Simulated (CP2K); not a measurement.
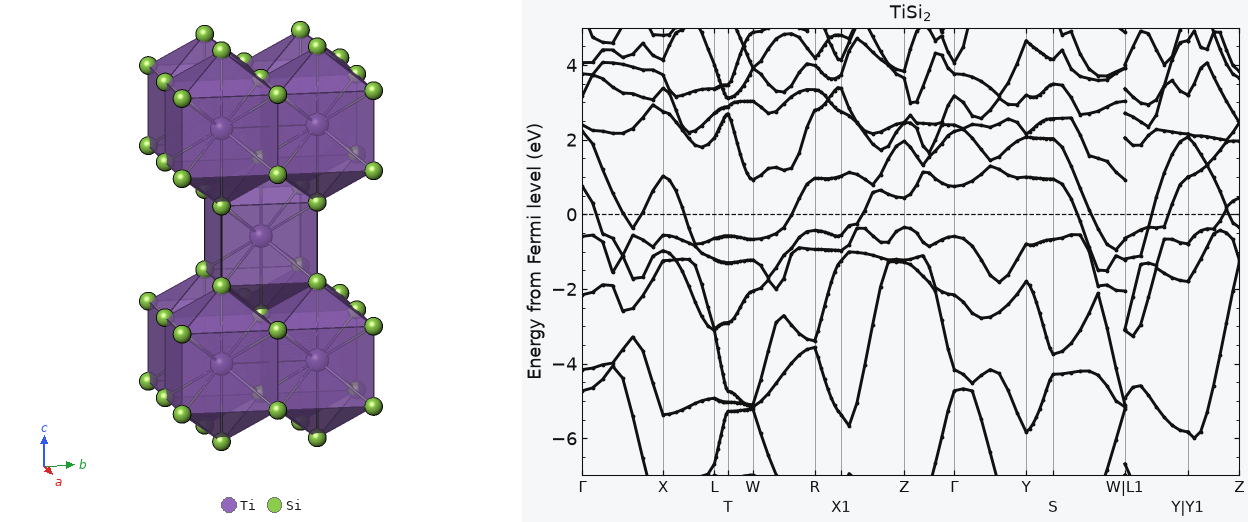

Band structure, beside the structure. Energies are counted from the Fermi level.

The material is TiSi$_{2}$, space group Immm (No. 71), 3 atoms in the primitive cell; a = 4.78 Å, b = 4.78 Å, c = 4.78 Å, α = 144.10°, β = 138.02°, γ = 56.40°.

CP2K; LDA, GTH_POTENTIALS Ti GTH-PADE-q12, Si GTH-PADE-q4; TZVP-MOLOPT-PBE-GTH basis, no spin polarisation, no spin-orbit coupling, 12×12×12 k mesh, Fermi-Dirac smearing of 0.026 eV.

Q: Does this material conduct, going by its bands?

A: A metal: bands cross the Fermi level along this path.

Q: Which levels at Z lie nearest to the Fermi level?

A: At Z the nearest levels lie 0.35 eV below and 0.44 eV above the Fermi level.

The basis of atomic orbitals isn't converged, which shifts gaps and empty levels. The cell is at −7 GPa in this functional and basis. The cell comes from a database of computed structures, and whether it is the stable form of this composition wasn't checked. Bands are joined in order of energy, so crossings between the computed points show as kinks or gaps. In reduced coordinates of the cell that was run, X is (−0.281, 0.281, 0.281), L is (−0.072, 0.072, 0.489), T is (0, 0, 0.5), W is (0.25, 0.25, 0.25), R is (0, 0.5, 0), X1 is (0.281, 0.719, −0.281), Z is (0.5, 0.5, −0.5), Y is (0.291, −0.291, 0.291), S is (0.5, 0, 0), L1 is (0.072, −0.072, 0.511) and Y1 is (0.709, 0.291, −0.291).

Cost: the LDA band structure behind this (3 atoms in its input) took 3 min on one thread of Arm Neoverse V2. Command: `OMP_NUM_THREADS=1 cp2k.psmp -i tisi2_bands.inp -o tisi2_bands.out`. The host was shared, so the time is rough.
